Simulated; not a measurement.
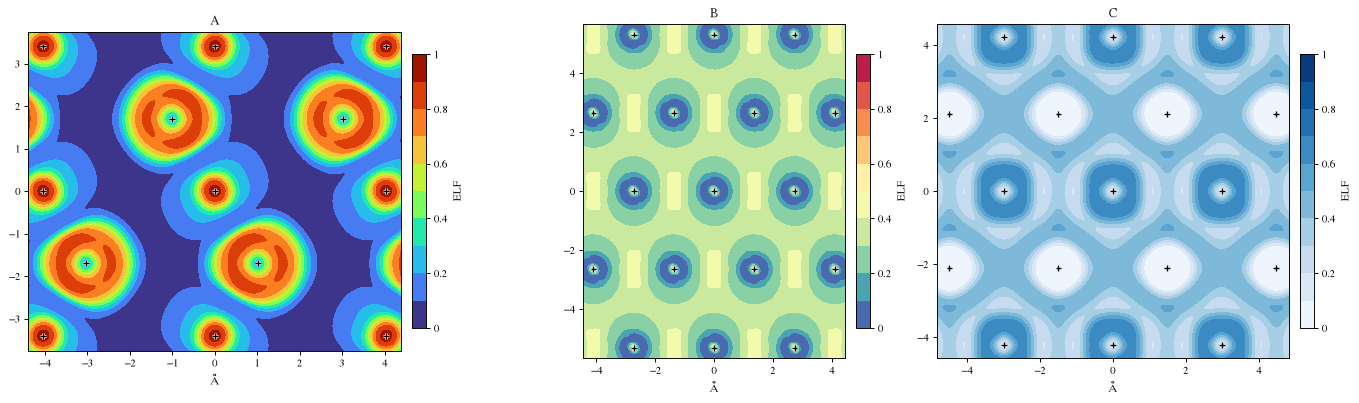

The ELF of 3 systems, each on a plane through atoms (crosses mark nuclei in the plane).

Level of theory: Kohn-Sham DFT of a periodic cell, r2SCAN, built-in PAW.

System 1: AlRu, the (101̄) plane of the conventional cell. Space group Pm-3m.

```yaml
crystal:
  lattice:
    - [2.98229, 0.00000, 0.00000]
    - [0.00000, 2.98229, 0.00000]
    - [0.00000, 0.00000, 2.98229]
  atoms:
    - { symbol: Ru, position: [0.50000, 0.50000, 0.50000] }
    - { symbol: Al, position: [0.00000, 0.00000, 0.00000] }
```

System 2: CuO, the (011̄) plane of the conventional cell. Space group Cccm; a cell that goes back to a database of computed crystals (as listed there, or changed since), not necessarily the ambient phase; computed pressure about −10 GPa in this cell.

```xyz
8
Lattice="4.0343 0.0000 0.0000 0.0000 4.3638 0.0000 0.0000 0.0000 5.2238" Properties=species:S:1:pos:R:3 pbc="T T T"
Cu    1.0086    3.2728    2.6119
Cu    3.0258    1.0909    2.6119
Cu    1.0086    1.0909    0.0000
Cu    3.0258    3.2728    0.0000
O     0.0000    2.1819    3.9178
O     2.0172    0.0000    3.9178
O     0.0000    2.1819    1.3059
O     2.0172    0.0000    1.3059
```

System 3: Ga, the (011̄) plane of the conventional cell. Space group I4/mmm; a cell that goes back to a database of computed crystals (as listed there, or changed since), not necessarily the ambient phase; computed pressure about 3 GPa in this cell.

```yaml
crystal:
  lattice:
    - [2.73138, 0.00000, 0.00000]
    - [0.00000, 2.73138, 0.00000]
    - [0.00000, 0.00000, 4.55997]
  atoms:
    - { symbol: Ga, position: [0.00000, 0.00000, 0.00000] }
    - { symbol: Ga, position: [0.50000, 0.50000, 0.50000] }
```

**Which map belongs to which system?**

Panel A is system 2, CuO: the plane holds Cu and O. Cu–O (1.98 Å): the ELF peaks at about 0.85 in the valence shell of O, 0.6 Å from its nucleus, and is about 0.20 at the midpoint; no shared electron pair shows on this line. Panel B is system 3, Ga: the plane holds Ga. Ga–Ga (2.73 Å): the ELF is about 0.50 at the midpoint. Panel C is system 1, AlRu: the plane holds Ru and Al. Al–Ru (2.58 Å): the ELF is about 0.35 at the midpoint.

Wall time of the runs: r2SCAN cell relaxation (2 atoms), 4.4 s; r2SCAN single point (2 runs), 3.9 to 9.2 s each. They ran on 2 threads of Arm Neoverse V1 or Arm Neoverse V2. Launch command: `dft run input.yaml --threads 2 --pin off --max-ram 5632MiB --backend cpu --events-out ev --progress --plain --runs-dir out`. Each time covers all that its run computed. The hosts were shared with other jobs. The program was a development build.
